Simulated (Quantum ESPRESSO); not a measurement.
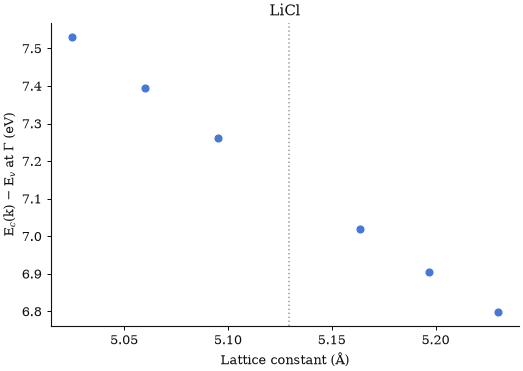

Lowest conduction level at Γ, counted from the valence-band top at Γ. One run is left out (dotted line).

System: rocksalt LiCl, space group Fm-3m (No. 225), 2 atoms in the primitive cell. The cell is scaled uniformly. Computed with Quantum ESPRESSO: r2SCAN, SG15 PBE 1.2, no spin polarisation, no spin-orbit coupling, 7×7×7 k mesh, 952 eV cutoff.

```csv
cell,Γ (eV)
a = 5.025 Å,7.53
a = 5.060 Å,7.39
a = 5.095 Å,7.26
a = 5.164 Å,7.02
a = 5.197 Å,6.91
a = 5.230 Å,6.80
```

Fill in the row for a = 5.130 Å.

Answer. A fit through the other points against the logarithm of the volume gives 7.15 eV at Γ (a straight line). The run itself gives 7.14 eV, within 0.01 eV of the estimate.

The potentials were made for another functional. This potential file gives levels or pressures that part from those of other sets. LDA, GGA and most meta-GGA functionals understate gaps.

Time and hardware: 7 timed runs behind this (r2SCAN single point; inputs of 2 atoms) took 75 s to 1.7 min of wall time each (median 79 s), on 2 MPI ranks of Intel Xeon Platinum 8488C (Sapphire Rapids). The hosts were shared with other jobs, which can slow a run. Quantum ESPRESSO was version 7.5.
